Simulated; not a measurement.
# Single-point calculation, with input and output: Rh

- system: Rh (P-1, 2 atoms in the cell)
- method: DFT LDA, scalar-relativistic, plane waves, PAW, PAW set soft_1, no spin polarisation

The structure derives from an entry of the Crystallography Open Database. Figures and captions count atoms from 1; the log counts them from 0 in places.

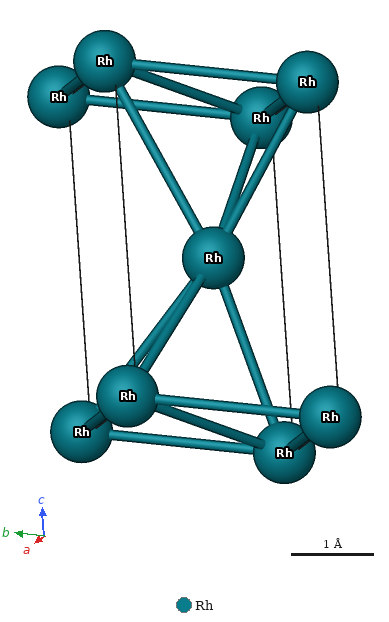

*The structure as given in the input (ball-and-stick view of the cell of the calculation, set on other vectors, seen at an oblique angle). An atom can appear more than once, as a periodic image.*

Near neighbours in the periodic cell (some may lie outside the picture): Rh has 12 Rh at 2.52 to 2.81 Å.

Input
```yaml
crystal:
  lattice:
    - [0.0, -1.8770352621, -1.8770352621]
    - [-1.8770352621, 0.0, -1.8770352621]
    - [1.8770352621, 1.8770352621, -3.7540705242]
  atoms:
    - { symbol: Rh, position: [0.4562693577, 0.5563697366, 0.5000007314] }
    - { symbol: Rh, position: [0.0437306423, -0.0563697366, -7.314e-07] }
basis:
  ecutwfc: 420
kpoints:
  mp_grid: { grid: [21, 21, 20] }
hamiltonian:
  xc: lda
  pseudopotentials: { kind: paw, paw: { folder: soft_1 } }
scf:
  occupations: { method: gaussian, width: 0.15 }
output:
  forces: true
  stress: true
  eigenvalues: true
  write_density: true
  write_potential: true
  elf: true
  volumetric_format: npy
```

Machine: 2 threads of Arm Neoverse V1, 24 GiB of memory available, shared host.

Run as:
```bash
dft run input.yaml --threads 2 --pin off --max-ram 4096MiB --backend cpu --events-out ev --progress --plain --runs-dir out
```

What the program printed
```
Warning: [file] the record states the generating functional pbe (its physics header spells it `PBE`), which answers neither for hamiltonian.xc's functional nor for the lda family's — results may be inconsistent (PPs are generated against a specific XC)
Engine: dft, aarch64-unknown-linux-gnu
Pseudopotentials: kind: paw
Pseudopotential: Rh, paw, valence charge 17, recommended cutoff 420 eV (normal), [file]
Functional definition: SPW92
  exchange = slater_x
  correlation = pw_c
Crystal: 2 atoms, lattice volume = 26.453 Å³
Basis set: ecut = 420 eV, 525 PW (Γ)
Bands: 21, of which v1, the nominal top of the filled ones, is band 17 counted from 1 (16 counted from 0)
Symmetry: 2 space group operations
Space group: P-1 (ITA 2), of the structure as read, at distance tolerance 3.0e-5 Å
k-points: 4411 of 8820
Non-local potential: Rh, projectors of the file, l = 0: 3, l = 1: 2, l = 2: 2, l = 3: 1
PAW form: soft (Blöchl's): semilocal exchange-correlation on the pseudo side does not see the compensation charge
PAW frozen core: Rh, regenerated for the run's functional, and the local potential with it (the file was generated under x = pbe(κ = 0.804, μ = 0.2195149727645171), c = pbe(β = 0.06672455060314922))
PAW one-centre angular grid: Rh, 590 points (default); XC on 64 Gauss nodes
Initial density: superposition of atomic densities (chi_scale 0.1, normalization cell)
Initial wavefunctions: pseudopotential atomic-orbital guess
Functional: x = slater, c = lda
SCF iter   1: F=—  HF=-12558.435450 eV  |F-HF|=—  |Δ(HF+E_count)|=         —  Δρ=1.23e-1  dr2=3.59e0  ethr=3.10e-3  ⟨swp⟩=4.2  Hψ=343909  notcnv=0
preconditioner: auto → none  [metal: Δε(μ)=0.000 eV  Ē_g=7.912 eV  σ=0.150 eV  W_gap=0.00  n_scr=8 (ndim 8)  ℏωp=30.6 eV  f_vac=0.000  D(μ)=2.42/eV (n_scr^D=28)  sad-step TF]
SCF iter   2: F=—  HF=-12557.545306 eV  |F-HF|=—  |Δ(HF+E_count)|=   8.90e-1  Δρ=6.30e-2  dr2=9.39e-1  ethr=3.10e-3  ⟨swp⟩=2.5  Hψ=181623  notcnv=0  defer=68
SCF iter   3: F=—  HF=-12557.244782 eV  |F-HF|=—  |Δ(HF+E_count)|=   3.01e-1  Δρ=3.88e-3  dr2=1.94e-3  ethr=2.76e-3  ⟨swp⟩=2.0  Hψ=148607  notcnv=0  defer=68
SCF iter   4: F=—  HF=-12557.245242 eV  |F-HF|=—  |Δ(HF+E_count)|=   4.61e-4  Δρ=3.68e-4  dr2=1.98e-5  ethr=5.71e-6  ⟨swp⟩=2.7  Hψ=214547  notcnv=0  defer=11
SCF iter   5: F=—  HF=-12557.245248 eV  |F-HF|=—  |Δ(HF+E_count)|=   5.22e-6  Δρ=1.50e-4  dr2=5.37e-6  ethr=5.81e-8  ⟨swp⟩=2.8  Hψ=175343  notcnv=0  defer=11
SCF iter   6: F=—  HF=-12557.245246 eV  |F-HF|=—  |Δ(HF+E_count)|=   1.15e-6  Δρ=5.11e-5  dr2=1.84e-6  ethr=1.58e-8  ⟨swp⟩=2.1  Hψ=138969  notcnv=0  defer=11
SCF iter   7: F=-12557.245246 eV  HF=-12557.245246 eV  |F-HF|=3.20e-8  |Δ(HF+E_count)|=   4.68e-7  Δρ=1.44e-5  dr2=4.35e-8  ethr=2.94e-10  ⟨swp⟩=6.1  Hψ=574734  notcnv=0
the search or the solves at the SCF's close seem to have found levels that the self-consistency loop had missed (the run counts 1). By its estimate they hold under 1e-12 electrons; where the run keeps them, the occupations were computed again with them
SCF 1 converged in 7 iterations: F = -12557.245246 eV  dr2 = 4.35e-8
  greatest PAW one-centre occupation: 0.998 electrons in one spin orbital (limit 2), on the Rh atom at site 1 (counted from 0), in its partial waves of l = 0
```

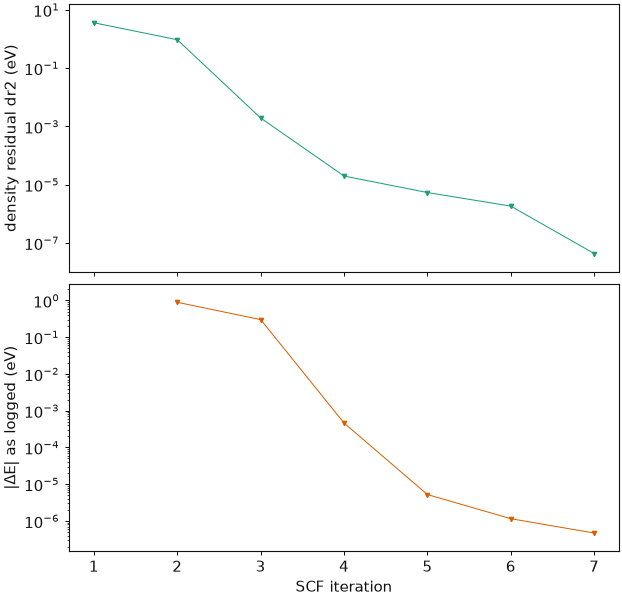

*Convergence of the self-consistent field: density residual dr2 and size of the energy change against the SCF iteration.*

The residual falls at every step.

```
SCF converged after 7 iterations
Free energy (F): -12557.245246 eV
Harris-Foulkes:  -12557.245246 eV  (|F-HF|=3.20e-8)
Internal energy: -12557.214256 eV  (E = F + TS)
E sigma→0 (E₀):  -12557.229751 eV
Entropy (-TS):   -0.030990 eV (-15.495 meV/atom)
Fermi energy:    23.248906 eV
--- Per-component energies (eV) ---
  E_band       = -145.853951
  E_kinetic    = 1078.605123
  E_local      = -2864.787870  (includes V_loc(G=0)·N_el)
  E_nonlocal   = 608.238331
  E_hartree    = 1062.453193
  E_xc         = -402.869019
  E_vxc        = -507.710325  (∫ρ·V_xc dr)
  E_paw        = -6960.877528  (= ΣΔE_a)
  E_vpaw       = -585.101365  (= ΣTr[D̂ρ^β])
  E_aug_tail   = 0.000009  (compensation charges beyond the density's cutoff)
  E_ewald      = -5079.221459
  E_core_change = 1.244964  (= ΣΔE_core)
  E_smearing   = -0.030990  (= −TS)
  E_closure    = 0.000000  (closes the sum)
  Σ components = -12557.245246   (vs F -12557.245246, Δ=0.00e0)
--- Forces (eV/Å), atoms counted from 1 ---
  atom   1  Rh     0.74658592    -0.64265982     0.21364161
  atom   2  Rh    -0.74658592     0.64265982    -0.21364161
  max |Σ_I F_I| component: 0.00e0 eV/Å
--- Stress (GPa, compression-positive) ---
        0.367230      -0.948658      -1.753770
       -0.948660       2.350390      -3.491235
       -1.753768      -3.491235       5.445787
  P = ⅓ Tr σ = 2.7211 GPa (27.211 kbar)
--- Band table (eV; the first three rows and the last of 4411) ---
  k-point 0: bands = ["-55.6337", "-55.4877", "-24.0002", "-23.2086", "-23.1795", "-23.0998", "-23.0860", "-23.0813", "14.9010", "16.7835", "19.7194", "19.8797", "19.9794", "20.0223", "20.0847", "22.0909", "22.1219", "23.5156", "23.7241", "23.8691", "32.2238"]
  k-point 1: bands = ["-55.6328", "-55.4886", "-23.9948", "-23.2083", "-23.1803", "-23.1001", "-23.0908", "-23.0816", "14.9274", "16.7878", "19.6979", "19.8772", "19.9660", "20.0561", "20.1077", "22.0816", "22.1103", "23.5102", "23.7079", "23.7710", "32.3496"]
  k-point 2: bands = ["-55.6302", "-55.4913", "-23.9789", "-23.2072", "-23.1834", "-23.1050", "-23.1002", "-23.0823", "15.0060", "16.8002", "19.6395", "19.8759", "19.9657", "20.1149", "20.1656", "22.0537", "22.0777", "23.4675", "23.5070", "23.6755", "32.7068"]
  k-point 4410: bands = ["-55.4958", "-55.4459", "-23.8076", "-23.7769", "-23.6195", "-23.3479", "-23.2932", "-23.2478", "17.4566", "17.6053", "18.0361", "18.8878", "20.1291", "20.5902", "21.7673", "22.1039", "23.7803", "24.0585", "27.1655", "28.3594", "32.5536"]
```

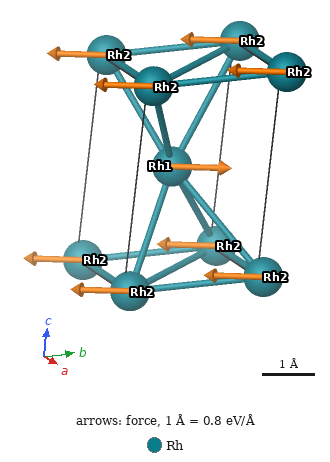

*Forces on the atoms as orange arrows (ball-and-stick view of the cell of the calculation, set on other vectors, seen slightly off an axis; atoms are numbered from 1 in the order of the input).*

The largest act on Rh1, Rh2 (1.01 eV/Å). The geometry is not a stationary point of this energy.

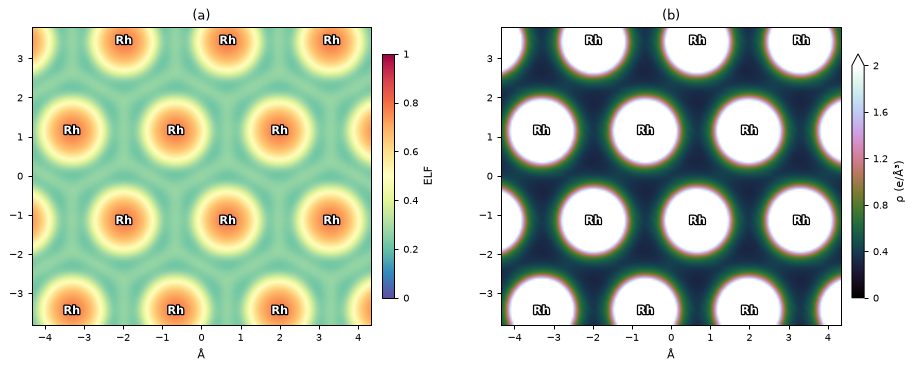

*(a) electron localisation function; (b) valence pseudo-density on the (001) plane of the conventional cell.*

Atoms in the plane: Rh. Rh–Rh (2.65 Å): ρ at the midpoint is about 0.41 e/Å³; the ELF is about 0.25 at the midpoint; no localised pair between them. Away from the nuclei the density in this plane falls to 0.3 e/Å³ at its lowest. The strong features right at Rh lie inside the PAW spheres (semicore, d or f shells) and say nothing about bonding. The plotted fields are those of the smooth pseudo-waves, so they aren't physical inside the PAW spheres.

Summary

| quantity | value |
| --- | --- |
| outcome | converged |
| space group (tolerance 0.01 Å) | P-1 (2) |
| electrons treated | 34 |
| free energy | −12557.2452 eV |
| Fermi energy | 23.249 eV |
| gap on the k-point mesh | none (metallic) |
| pressure | 2.72 GPa |
| largest force (length of the vector) | 1.008 eV/Å |
| wall time | 91 s (CPU time 3 min) |
| peak memory | 1.9 GiB |

Remarks

The program warns: the PAW datasets were made with another functional.
